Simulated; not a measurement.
Take the following structure.

```xyz
4
Lattice="3.8820 0.0000 0.0000 -1.9410 3.3619 0.0000 0.0000 0.0000 6.3944" Properties=species:S:1:pos:R:3 pbc="T T T"
Ga    1.9410    1.1206    3.1994
Ga    0.0000    2.2413    0.0022
P     1.9410    1.1206    5.5922
P     0.0000    2.2413    2.3950
```

Describe what this structure looks like.

Answer. The formula is GaP. Its lattice is primitive hexagonal, its space group P6_3mc (No. 186). Structure type: wurtzite. Cell content 2 Ga, 2 P; Z = 2. The polyhedra are GaP4 tetrahedra; they share corners. Ga is linked to four P in a tetrahedral arrangement at 2.38 to 2.39 Å. About every P there are four Ga in a tetrahedral arrangement at 2.38 to 2.39 Å. The bonds build a three-dimensional framework.

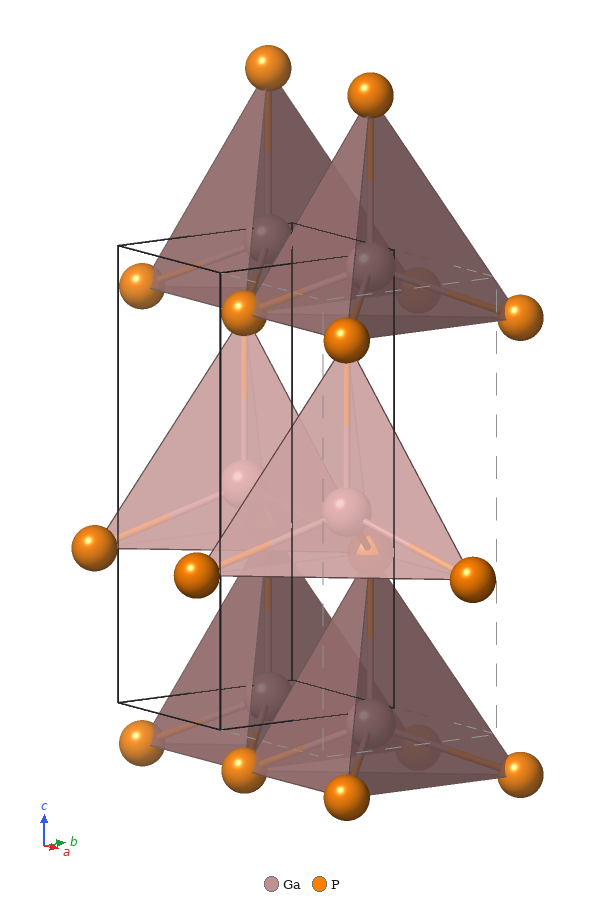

The figure gives a polyhedral picture of the atoms, viewed slightly off an axis. The solid box is one conventional unit cell, and 2×1×1 cells are shown. Some atoms of the next cells are drawn as well. Colours: gallium pink, phosphorus orange.

Its origin is a structure listed in the Materials Project, with elements exchanged, so it need not be a known form of the compound. Earlier steps of the study may have refined or changed the cell and positions. It went into a calculation with the program.

The run behind this (4 atoms in its input, 3 SCF iterations) took 5.4 s (wall time) on one thread of AMD EPYC 9R45 (Zen 5), with a peak memory of 0.42 GiB. Launch command: `dft run input.yaml --threads 1 --pin off --max-ram 2560MiB --backend cpu --events-out ev --progress --plain --runs-dir out`. The host was shared, and the program was a development build.
